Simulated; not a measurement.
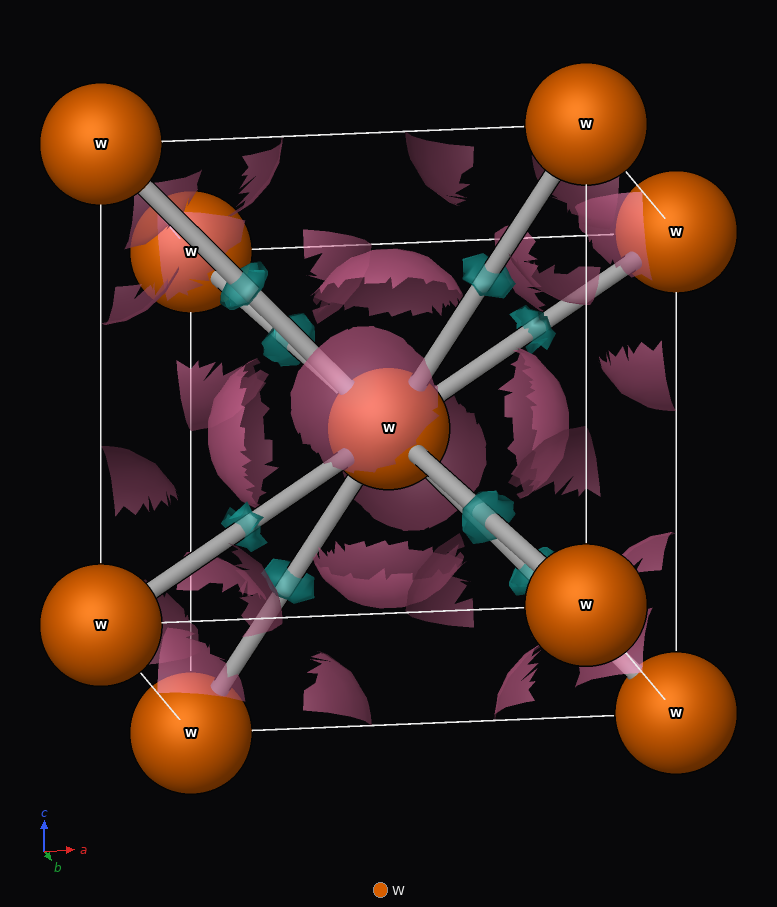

*W. Bonding charge density, ρ(crystal) − Σ ρ(neutral atoms): teal surfaces at +0.05 and pink ones at −0.05 e/Å³, in the conventional cell seen at an oblique angle (the regions close to the nuclei are left out). Cores are masked to 1.0 Å (W).*

Space group Im-3m; the calculation finds a residual pressure of about 5 GPa at this fixed cell.

Method: DFT PBE, scalar-relativistic, plane waves, PAW.

The plotted fields are those of the smooth pseudo-waves, so they aren't physical inside the PAW spheres.

Input file:

```
crystal:
  lattice:
    - [-1.582345, 1.582345, 1.582345]
    - [1.582345, -1.582345, 1.582345]
    - [1.582345, 1.582345, -1.582345]
  atoms:
    - { symbol: W, position: [0.0, 0.0, 0.0] }
basis:
  ecutwfc: 420
  fft_grid_basis: typed
kpoints:
  mp_grid: { grid: [16, 16, 16] }
hamiltonian:
  xc: pbe
scf:
  occupations: { method: gaussian, width: 0.05 }
output:
  forces: true
  stress: true
  eigenvalues: true
  bader: true
  write_density: true
  volumetric_format: npy
  elf: true
```

Command:

```sh
dft run input.yaml --threads 2 --pin off --max-ram 4096MiB --backend cpu --events-out ev --progress --plain --runs-dir out
```

The picture shows the conventional cell (a = 3.16 Å, b = 3.16 Å, c = 3.16 Å, α = 90.00°, β = 90.00°, γ = 90.00°).

> Describe the bonding charge.

W–W (2.74 Å): Δρ is +0.05 e/Å³ at the midpoint.
Over the whole cell, outside the masked cores, the largest gain, 0.05 e/Å³, lies 1.4 Å from a tungsten nucleus, and the largest loss lies at the edge of the masked core of W.
In all about 0.31 e an atom is rearranged against the free atoms.

Run time: the run behind this took 4.3 s on 2 threads of AMD EPYC 9R45 (Zen 5), with a peak memory of 0.37 GiB. The host was shared with other jobs. The program was a development build.
